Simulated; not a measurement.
System: TiSb, space group P6_3/mmc (No. 194).

Structure:
```
CELL_PARAMETERS angstrom
4.10330 0.00000 0.00000
-2.05165 3.55356 0.00000
0.00000 0.00000 6.28360
ATOMIC_POSITIONS crystal
Ti 0.00000 0.00000 0.00000
Ti 0.00000 0.00000 0.50000
Sb 0.33333 0.66667 0.25000
Sb 0.66667 0.33333 0.75000
```

Computed with an electronic-structure code: volume and cell lengths of one structure relaxed by several density functionals; plane waves with PAW datasets, Γ-centred k mesh. All runs: no spin polarisation.

- occupations: Gaussian
- smearing width: 0.1 eV

The space group named is that of the starting cell.

Describe the result: the volume by functional. The cases: PBEsol; PBE+D3(BJ); PBE.

PBE+D3(BJ) gives 21.20 Å³/atom, PBEsol 21.30 Å³/atom and PBE 22.20 Å³/atom.

```json
{"functional": "PBEsol", "volume (Å³/atom)": "21.30"}
{"functional": "PBE+D3(BJ)", "volume (Å³/atom)": "21.20"}
{"functional": "PBE", "volume (Å³/atom)": "22.20"}
```

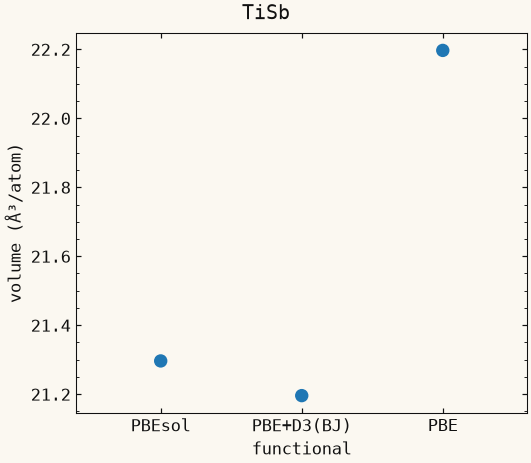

Wall times with 4 atoms in the input, where recorded: PBE cell relaxation, 40 s; PBE+D3(BJ) cell relaxation, 44 s; PBEsol cell relaxation, 44 s. They ran on one thread of Intel Xeon 6975P-C (Granite Rapids). This isn't a like-for-like benchmark. The hosts were shared, so the times are rough. The program was a development build.
